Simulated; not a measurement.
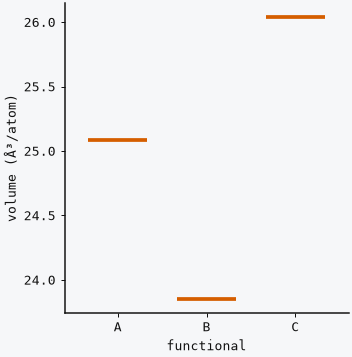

The plot gives the computed volume by functional for CdS, space group P6_3mc (No. 186). The labels are replaced by letters. In alphabetical order the cases are: LDA; PBE; PBE+D3(BJ).

The cell holds 4 atoms.

Calculation: volume and cell lengths of one structure relaxed by several density functionals; plane waves with PAW datasets, Γ-centred k mesh. All runs: no spin polarisation.

| setting | value |
| --- | --- |
| occupations | Gaussian |
| smearing width | 0.02 eV |

The space group named is that of the starting cell.

Question: Which letter stands for which functional?

Answer: A: PBE+D3(BJ) (25.1 Å³/atom); B: LDA (23.9 Å³/atom); C: PBE (26.0 Å³/atom).

Run times: 3 of the runs behind this took 19 to 26 s of wall time each, on 1 to 2 threads of Arm Neoverse V2 or Intel Xeon Platinum 8259CL (Skylake/Cascade Lake). Shared hosts; development build.
